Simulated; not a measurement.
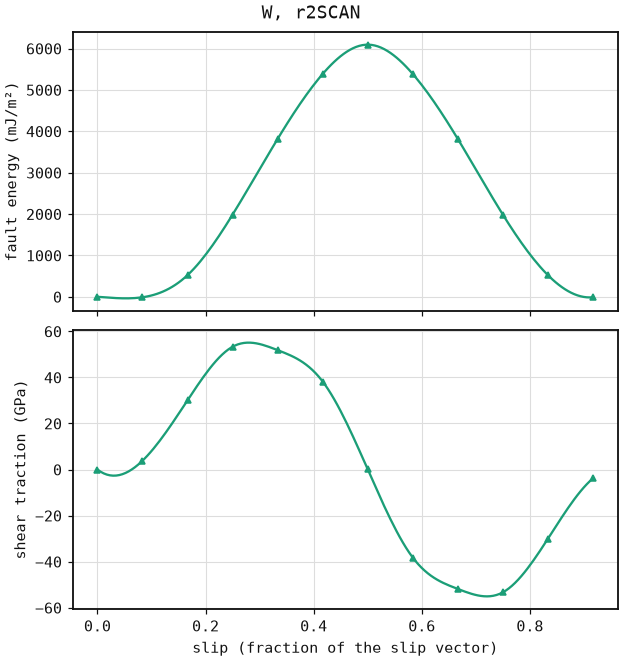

Plotted: fault energy and shear traction against slip for W, space group Fm-3m (No. 225).

The given structure:
```xyz
6
Lattice="-2.0300 -2.0300 0.0000 2.0300 -2.0300 0.0000 0.0000 0.0000 12.1800" Properties=species:S:1:pos:R:3 pbc="T T T"
W     0.0000    0.0000   11.1648
W     0.0000   -2.0300    1.0148
W     0.0000    0.0000    3.0448
W     0.0000   -2.0300    5.0748
W     0.0000    0.0000    7.1048
W     0.0000   -2.0300    9.1348
```

Method: rigid slide of a crystal across a plane by tilting cell vector c, one fault a cell, unrelaxed, by plane-wave density functional theory with PAW datasets, free energies less that of the undisturbed cell; scalar-relativistic. Level: r2SCAN, no spin polarisation.

```
          setting                                        value
      wave cutoff                                       500 eV
           k mesh                                      16×16×4
      occupations                                     Gaussian
   smearing width                                      0.15 eV
          k shift                       (0, 0, 0) (mesh steps)
            start                                     as given
height of the cut                0 (fraction of cell vector c)
      slip vector  (1, -1) (multiples of cell vectors a and b)
```

The points at slip 0.5833, 0.6667, 0.75, 0.8333 and 0.9167 follow from computed ones by symmetry.

How high is the barrier to slip, and is there a metastable fault?

Answer. The highest fault energy among the points, a lower bound to the barrier to rigid slip along this vector, is 6090 mJ/m² at slip 0.5; at slip 0.0833 the energy lies below that of the undisturbed crystal (−11.1 mJ/m²), which is therefore not the lowest state along this slip.

Read off the course of the shear traction.

Answer. It goes from 0 GPa at slip 0.0000 to −4 GPa at 0.9167, not monotonically, with a high of 53 GPa at 0.2500 and a low of −53 GPa at 0.7500.

Keep in mind: atoms far too close at some points of the scan; reference crystal is not relaxed.

The computed values:

| slip (fraction of the slip vector) | fault energy (mJ/m²) | shear traction (GPa) |
| --- | --- | --- |
| 0.0000 | 0.0 | 0 |
| 0.0833 | −11.1 | 4 |
| 0.1667 | 524.6 | 30 |
| 0.2500 | 1985.9 | 53 |
| 0.3333 | 3814.8 | 52 |
| 0.4167 | 5385.8 | 38 |
| 0.5000 | 6093.9 | 0 |
| 0.5833 | 5385.8 | −38 |
| 0.6667 | 3814.8 | −52 |
| 0.7500 | 1985.9 | −53 |
| 0.8333 | 524.6 | −30 |
| 0.9167 | −11.1 | −4 |

Timing: 7 of the runs behind this (r2SCAN single point; inputs of 6 atoms) took 12 to 28 s of wall time each (median 27 s), on 2 threads of AMD EPYC 9R45 (Zen 5). Launch command: `dft run input.yaml --threads 2 --pin off --max-ram 5120MiB --backend cpu --events-out ev --progress --plain --runs-dir out`. The hosts were shared, and the program was a development build.
